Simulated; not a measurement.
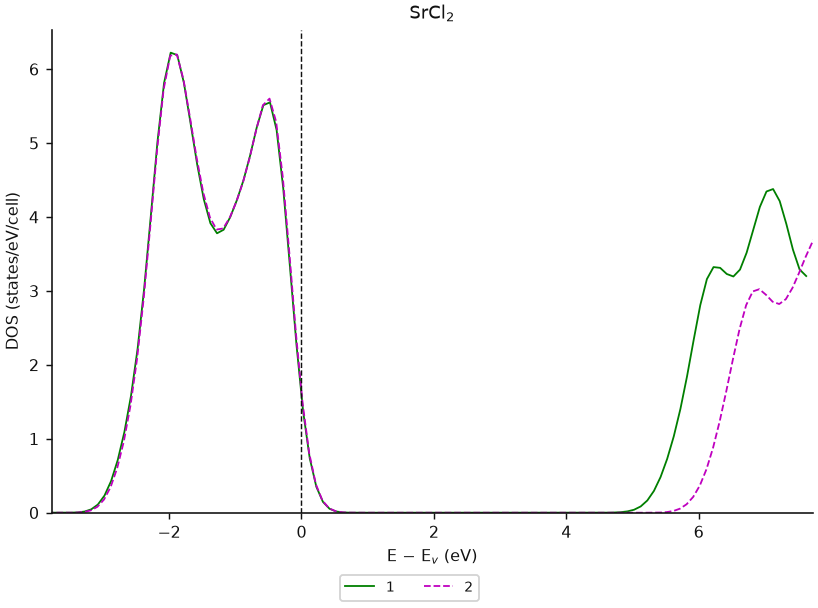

Total densities of states of fluorite-type SrCl$_{2}$, space group Fm-3m (No. 225), 3 atoms in the primitive cell (cubic a = 6.977 Å), by two methods on the same cell. The DOS curves are built from the levels of the k mesh with Gaussians 0.55 eV wide, which also blur the band edges; ripples of that width can come from the mesh. Each is counted from its own valence-band top.

**Which curve is which? The methods: r2SCAN, PBEsol.**

1 is PBEsol; 2 is r2SCAN. PBEsol gives a gap of 5.14 eV and r2SCAN gives a gap of 5.97 eV.

Settings. PBEsol: all-electron LAPW, no spin polarisation, no spin-orbit coupling, 7×7×7 k mesh, Fermi-Dirac smearing of 0.05 eV. r2SCAN: all-electron LAPW, no spin polarisation, no spin-orbit coupling, 7×7×7 k mesh, Fermi-Dirac smearing of 0.05 eV.

Gaps are the smallest over all k points computed. LDA, GGA and most meta-GGA functionals understate gaps.

Wall time of the runs with 3 atoms in the input: PBEsol band structure, 4.7 s; r2SCAN band structure, 5.9 s. They ran on 2 threads of Arm Neoverse V2. This isn't a like-for-like benchmark. The hosts were shared, so the times are rough. The program was a development build.
